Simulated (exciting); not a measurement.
**A series of single points on LaAs**

System: LaAs (Fm-3m, 2 atoms in the cell).
Method: Kohn-Sham DFT of a periodic cell, PBE, all-electron LAPW+lo, shipped species files, no spin polarisation (exciting sodium).

The 6 runs differ only in the geometry, by an even scaling of the cell at fixed fractional positions. The structure derives from an entry of the Crystallography Open Database.

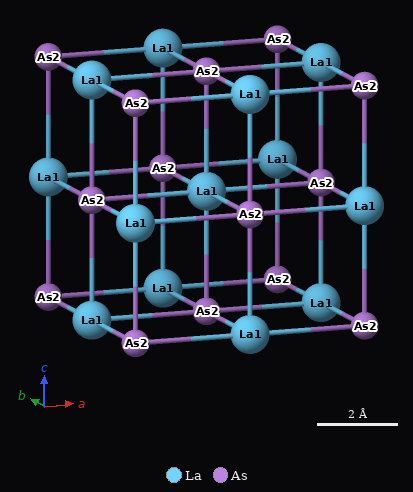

Figure 1. The structure of run 4 (ball-and-stick view of the cell 4 times as large as that of the calculation, set on its symmetry axes, seen slightly off an axis; atoms are numbered from 1 in the order of the input).

## Input of run 4
```
<input>
  <title>LaAs</title>
  <structure speciespath="./" tshift="false">
    <crystal scale="1">
      <basevect>0.000000000000 5.850342908791 5.850342908791</basevect>
      <basevect>5.850342908791 0.000000000000 5.850342908791</basevect>
      <basevect>5.850342908791 5.850342908791 0.000000000000</basevect>
    </crystal>
    <species speciesfile="La.xml" rmt="2.29">
      <atom coord="0.500000000000 0.500000000000 0.500000000000"/>
    </species>
    <species speciesfile="As.xml" rmt="2">
      <atom coord="0.000000000000 0.000000000000 0.000000000000"/>
    </species>
  </structure>
  <groundstate do="fromscratch" ngridk="8 8 8" rgkmax="7.5" gmaxvr="14" lmaxapw="10" lmaxmat="10" lmaxvr="8" xctype="GGA_PBE" stype="Fermi Dirac" swidth="0.00183747" nempty="16" ValenceRelativity="iora*" epsengy="1e-06" epspot="1e-06" maxscl="80" outputlevel="normal"/>
</input>
```

Command:
```bash
OMP_NUM_THREADS=1 exciting_smp
```

Run 3 has the same physical settings and fractional positions; its lattice vectors (Å) are:
```
   0.000000    3.075500    3.075500
   3.075500    0.000000    3.075500
   3.075500    3.075500    0.000000
```

## Results, with one run withheld

| run | volume per atom (Å³) | free energy per atom, from the lowest run given (meV) |
| --- | --- | --- |
| 1 | 27.927 | 24.47 |
| 2 | 28.508 | 11.16 |
| 3 | 29.090 | ? |
| 4 | 29.672 | 0.00 |
| 5 | 30.254 | 1.99 |
| 6 | 30.836 | 8.65 |

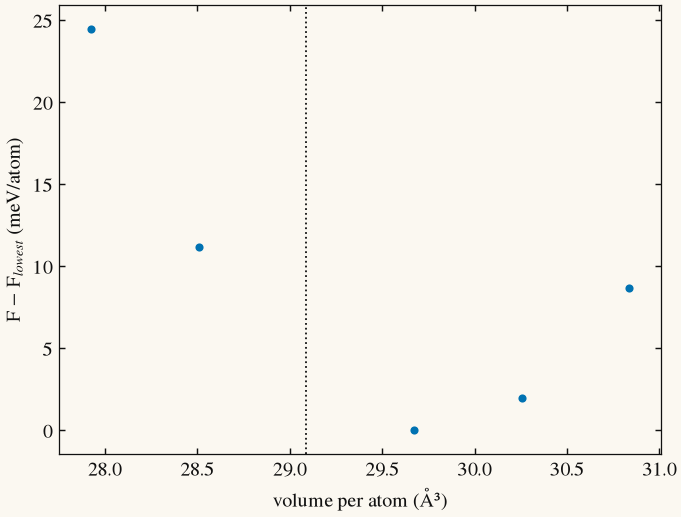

Figure 2. Free energy per atom of the runs given; the dotted line marks run 3.

Fit the runs given and predict run 3.

A cubic polynomial in V^(−2/3) (the Birch–Murnaghan form), fitted to the 5 runs given, misses them by at most 0.03 meV per atom. With x = V^(−2/3) − 0.10496 Å⁻², it reads F = 0.77115 + 2000 x + 1.2842e+06 x² − 2.0699e+07 x³ (meV per atom). At run 3 it gives 3.04 meV per atom, and the run itself gives 3.03. The fit has its minimum at 29.732 Å³ per atom, where V d²F/dV² gives 69.3 GPa: the bulk modulus at this level, since symmetry fixes the shape and the positions.

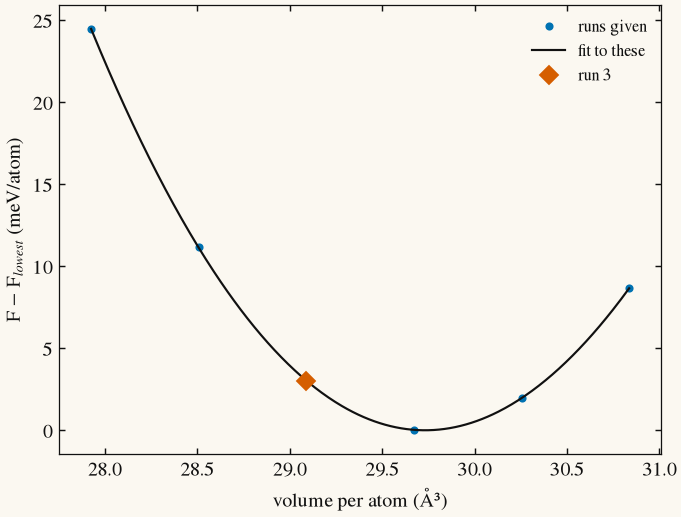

Figure 3. The fit and the withheld run.

## Some lines of the output (run 3)
```
[...]
 Total energy                               :    -10758.86993387
 DOS at Fermi energy (states/Ha/cell)       :         6.48315314
 Absolute change in total energy   (target) :  0.840622E-05  ( 0.100000E-05)
 Total energy                               :    -10758.86993942
 DOS at Fermi energy (states/Ha/cell)       :         6.48315322
 Absolute change in total energy   (target) :  0.555232E-05  ( 0.100000E-05)
 Total energy                               :    -10758.86993944
 DOS at Fermi energy (states/Ha/cell)       :         6.48315308
 Absolute change in total energy   (target) :  0.255732E-07  ( 0.100000E-05)
 Total energy                               :    -10758.86993927
 DOS at Fermi energy (states/Ha/cell)       :         6.48315327
 Absolute change in total energy   (target) :  0.174527E-06  ( 0.100000E-05)
 Total energy                               :    -10758.86994023
 DOS at Fermi energy (states/Ha/cell)       :         6.48315343
```

Wall-clock times with 2 atoms in the input: PBE equation of state (5 runs), 48 s to 2.6 min each; PBE single point, 1.8 min. They ran on one thread of Intel Xeon 6975P-C (Granite Rapids). Each time covers all that its run computed. The hosts were shared with other jobs, which can slow a run.
